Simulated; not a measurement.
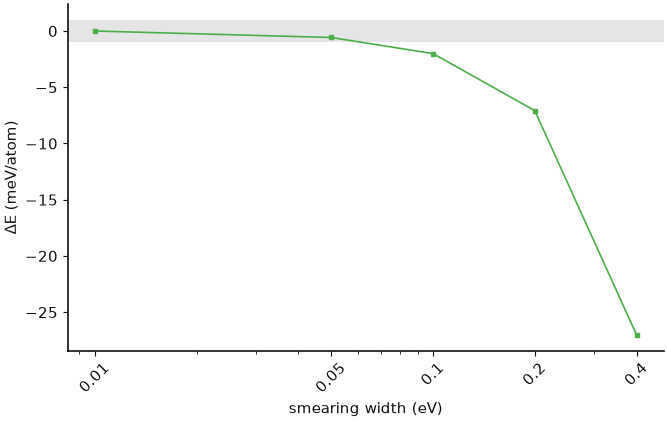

One cell, run at 5 values of the smearing width.
TiSi (Cmmm, 2 atoms in the cell); the program, DFT PBE, scalar-relativistic, plane waves, PAW; cutoff 420 eV, 8×8×6 k-mesh, Gaussian smearing.
ΔE is the free energy less its value at the smallest setting, 0.01 eV.
Dashed lines or grey bands mark the tolerance: 1 meV/atom.

Q: What is enough for the free energy to 1 meV/atom?

A: The free energy is within 1 meV/atom of the smallest setting's value from 0.05 eV down. It is off by −27 meV/atom at 0.4 eV, −7.1 meV/atom at 0.2 eV and −2 meV/atom at 0.1 eV. The free energy falls with the width because it holds the −TS term of the fractional occupations.

Time and hardware: 5 timed runs behind this (PBE single point; inputs of 2 atoms) took 0.54 to 0.57 s of wall time each (median 0.54 s), on 2 threads (processor not recorded). The program was a development build.
